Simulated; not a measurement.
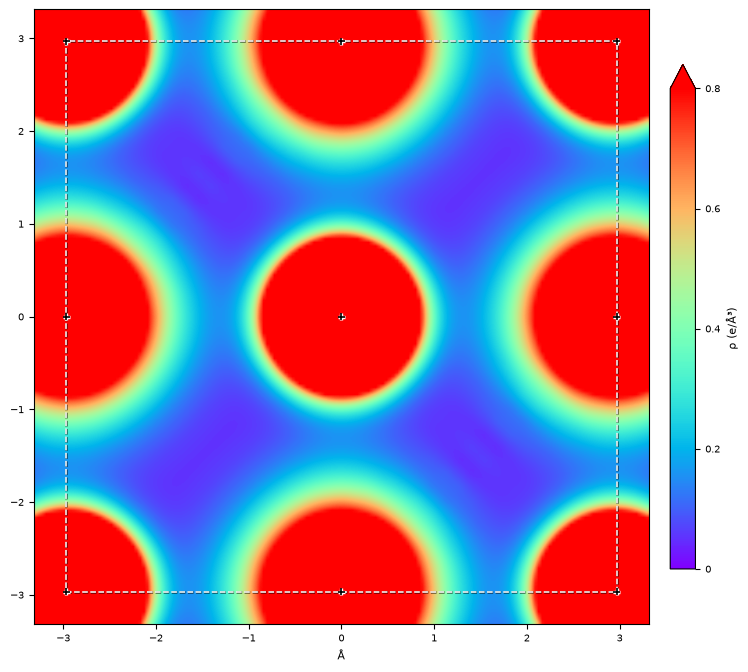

The valence charge density (pseudo) on a plane through atoms (crosses mark nuclei in the plane).

Level of theory: DFT, PBE, plane waves, PAW.

Candidates:
A. PbF4, a = 4.28 Å, b = 4.28 Å, c = 7.72 Å, α = 90.00°, β = 90.00°, γ = 90.00°. Space group I4/mmm; started from the measured structure prototype, which need not be the ambient phase; not relaxed (largest force 0.4 eV/Å); computed pressure about 7 GPa in this cell.
B. CaSe, a = 5.94 Å, b = 5.94 Å, c = 5.94 Å, α = 90.00°, β = 90.00°, γ = 90.00°. Space group Fm-3m; started from the rocksalt prototype, which need not be the ambient phase.

> Which system is this?

Candidate B: CaSe on the (100) plane of the conventional cell, which holds Ca and Se. Ca–Se (2.97 Å): ρ is about 0.18 e/Å³ halfway, with its minimum of 0.16 e/Å³ about 1.3 Å from Ca.

Wall time of the runs: PBE band structure (2 atoms), 1.6 s on 2 threads; PBE single point (5 atoms), 3 s on 4 threads. They ran on Arm Neoverse V1. The times give a sense of scale, and aren't a controlled comparison. The hosts were shared, so the times are rough. The program was a development build.
